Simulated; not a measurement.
The calculation's input:

```
crystal:
  lattice:
    - [-1.7902794214, 1.7902794214, 5.3944689308]
    - [1.7902794214, -1.7902794214, 5.3944689308]
    - [1.7902794214, 1.7902794214, -5.3944689308]
  atoms:
    - { symbol: Hg, position: [0.1156465206, 0.1156465206, 0.0] }
    - { symbol: Hg, position: [0.8843534794, 0.8843534794, 0.0] }
    - { symbol: F, position: [0.3119807704, 0.3119807704, 0.0] }
    - { symbol: F, position: [0.6880192296, 0.6880192296, 0.0] }
basis:
  ecutwfc: 420
kpoints:
  mp_grid: { grid: [10, 10, 10] }
hamiltonian:
  xc: pbesol
scf:
  occupations: { method: gaussian, width: 0.02 }
output:
  forces: true
  stress: true
  eigenvalues: true
  write_density: true
  write_potential: true
  elf: true
  volumetric_format: npy
relax:
  adjacent_minimum: "off"
  f_tol: 0.01
  max_steps: 30
  cell: { stress_tol: 0.1, fix: [volume] }
```

Command:

```sh
dft run input.yaml --threads 1 --pin off --max-ram 2560MiB --backend cpu --events-out ev --progress --plain --runs-dir out
```

Below, planes, directions and counts refer to the conventional cell (a = 3.56 Å, b = 3.56 Å, c = 10.94 Å, α = 90.00°, β = 90.00°, γ = 90.00°).

The fields are those of the run's last geometry, not of the input's.

Space group I4/mmm; changed on purpose from its base cell (volume × 0.94, shape and atoms relaxed); computed pressure about 3 GPa in this cell.

Computed with DFT PBEsol, scalar-relativistic, plane waves, PAW.

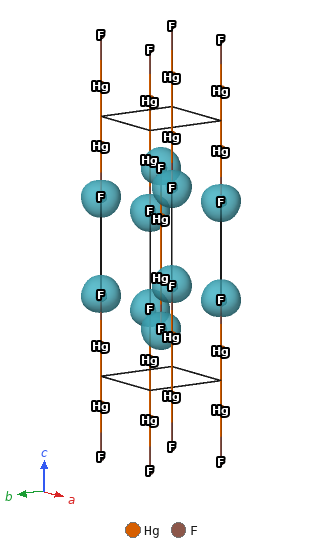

HgF. Isosurface of the electron localisation function at 0.65 (cyan), seen at an oblique angle. Core shells and regions of very low density are left out. Sticks mark near contacts.

Core electrons are frozen (PAW), and the valence fields are smoothed inside the atomic spheres.

Q: Describe the localisation domains.

A: At this value the surface marks out four regions wrapped around F (the valence shell of each), counted in one cell of 8 atoms. Regions shared between cells count once. Along the contacts the grid gives the following. Hg–F (2.15 Å): the ELF peaks at about 0.80 in the valence shell of F, 0.6 Å from its nucleus, and drops to about 0.15 between the two atoms (no shared electron pair shows on this line). Hg–Hg (2.52 Å): the ELF is about 0.35 at the midpoint.

The PBEsol fixed-volume relaxation behind this (4 atoms in its input) took 67 s of wall time on one thread of Intel Xeon Platinum 8259CL (Skylake/Cascade Lake), with a peak memory of 0.57 GiB. The host was shared, and the program was a development build.
